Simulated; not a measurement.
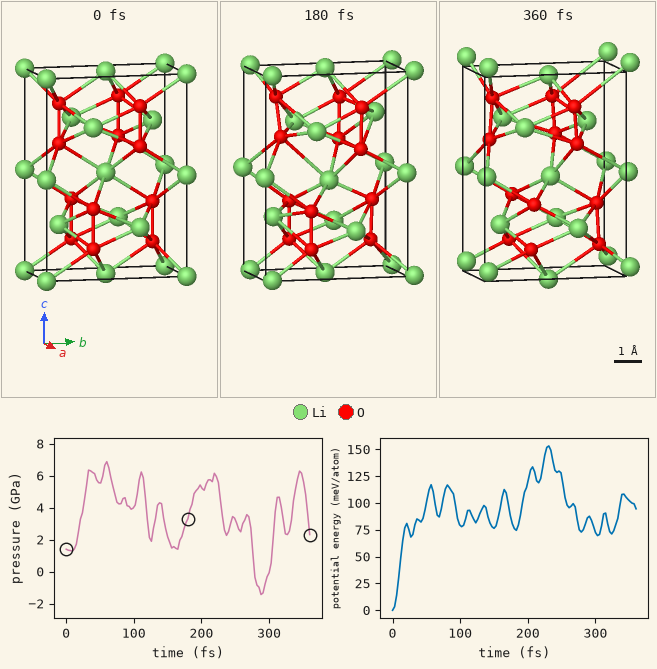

First-principles dynamics of a 16-atom cell of LiO (set up in P6_3/mmc), 360 fs long. Frames and the history of the run. Style: ball-and-stick. Shown: the simulation cell, slightly off an axis. Bonds to atoms that aren't drawn are left out.

Theory: DFT PBE, scalar-relativistic, plane waves, PAW. Set-up: plane-wave cutoff 420 eV; k-point mesh 2 × 2 × 2; Fermi-Dirac smearing 0.0689 eV; volume 1.02 times that of the reference cell; Langevin thermostat and barostat (NPT); set temperature 800 K; time step 3 fs; friction 0.05 per fs; target pressure 2 GPa.

The input:
```yaml
crystal:
  lattice:
    - [-1.5814038804, -2.7390718681, 0.0]
    - [-4.7442116411, 2.7390718681, 0.0]
    - [0.0, 0.0, -7.7006637281]
  atoms:
    - { symbol: Li, position: [0.0, 0.6666666667, 0.25] }
    - { symbol: Li, position: [0.5, 0.1666666667, 0.25] }
    - { symbol: Li, position: [0.0, 0.3333333333, 0.75] }
    - { symbol: Li, position: [0.5, 0.8333333333, 0.75] }
    - { symbol: Li, position: [0.5, 0.5, 0.0] }
    - { symbol: Li, position: [0.0, 0.0, 0.0] }
    - { symbol: Li, position: [0.5, 0.5, 0.5] }
    - { symbol: Li, position: [0.0, 0.0, 0.5] }
    - { symbol: O, position: [0.0, 0.6666666667, 0.849] }
    - { symbol: O, position: [0.5, 0.1666666667, 0.849] }
    - { symbol: O, position: [0.0, 0.6666666667, 0.651] }
    - { symbol: O, position: [0.5, 0.1666666667, 0.651] }
    - { symbol: O, position: [0.0, 0.3333333333, 0.151] }
    - { symbol: O, position: [0.5, 0.8333333333, 0.151] }
    - { symbol: O, position: [0.0, 0.3333333333, 0.349] }
    - { symbol: O, position: [0.5, 0.8333333333, 0.349] }
basis:
  ecutwfc: 420
kpoints:
  mp_grid: { grid: [2, 2, 2], shift: [0.5, 0.5, 0.5] }
hamiltonian:
  xc: pbe
scf:
  occupations: { method: fermi_dirac, width: 0.0689 }
  lower_state_search: "off"
  convergence: { dr2_threshold: 1.0e-07 }
output:
  forces: true
  stress: true
md:
  timestep: 3.0
  n_steps: 120
  ensemble: npt_langevin
  temperature: 800.0
  initial_velocities: maxwell_boltzmann
  seed: 28002
  friction: 0.05
  pressure: 2.0
```

Command:
```bash
dft run input.yaml --threads 4 --pin off --max-ram 5120MiB --backend cpu --events-out ev --progress --plain --runs-dir out
```

Q: What do the frames and curves show?

A: The mean temperature in the second half is 837 K (standard deviation 128 K). The potential energy still changes at the end, so equilibrium isn't shown. The potential energy in the second half lies on average 102 meV per atom above the first frame. The mean pressure there is 3.4 GPa. The volume ends +2.9 % from the start. Root-mean-square distances from the starting positions over the second half, with the common drift of all atoms taken out: Li 0.33 Å, O 0.23 Å. Against the typical shortest distance between atoms in the first frame, about 1.8 Å these are wide excursions, but the first-neighbour bonds of the start all hold: the network flexes, or its layers or units shift against each other, without breaking. The time step of 3 fs is long for the fastest vibrations here (lightest element lithium).

Run time: the PBE dynamics run behind this (16 atoms in its input) took 68 s (wall time) on 4 threads of Intel Xeon 6975P-C (Granite Rapids). The host was shared, and the program was a development build.
